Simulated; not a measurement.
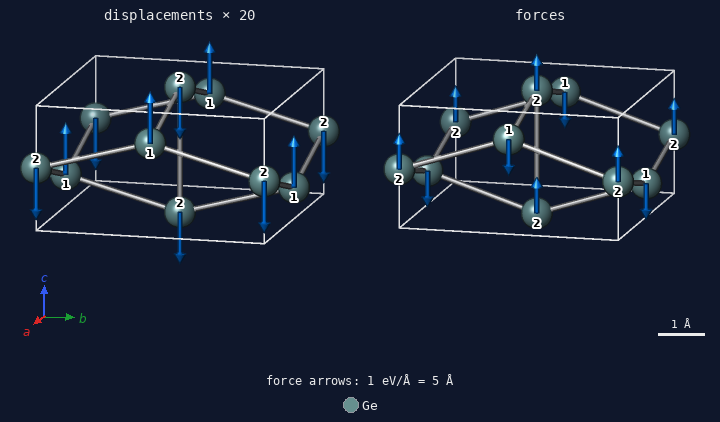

Left: a symmetric starting cell of Ge, with blue arrows for the displacements applied to it (without the part that the change of the cell carries along). Right: the displaced structure with the computed forces. Besides, the cell is strained by −1.8 % along c, −4.2 % along b, −5.5 % along a (volume −11.0 %). A ball-and-stick model of the conventional cell (2 times the calculation's cell), seen slightly off an axis. Lengths and directions refer to the drawn axes.

These are results of DFT PBE, scalar-relativistic, plane waves, PAW, not measurements. (plane-wave cutoff 420 eV; k-point mesh 16 × 16 × 16; occupations gaussian; smearing width 0.1 eV; no spin polarisation)

Question: How do the forces relate to the distortion?

Answer: Atoms are displaced by 0.06 Å relative to the cell: Ge1 0.06 Å along +c. No relaxation follows. The starting cell wasn't computed here and needn't be at equilibrium, so the pressure needn't be due to the change alone. The pressure is 15.7 GPa (not all of it need come from the change, since the unchanged cell can be under pressure at this level too). The principal stresses (compression positive) are 21.4 GPa along a, 13.3 GPa along c, 12.5 GPa along b. The largest forces, 0.17 eV/Å, act on Ge1 and Ge2; on Ge1 it points along −c. The forces point straight back along the displacements (cosine −1.00). Near-neighbour distances before and after: Ge–Ge 2.668 → 2.500 to 2.595 Å, Ge–Ge 2.795 → 2.744 Å. The space group (tolerance 0.01 Å) goes from I4_1/amd (No. 141) to Imma (No. 74).

The PBE single point behind this (2 atoms in its input) took 26 s (wall time) on one thread (processor not recorded). The command was `dft run input.yaml --threads 1 --pin off --max-ram 1331MiB --backend cpu --events-out ev --progress --plain --runs-dir out`. The program was a development build.
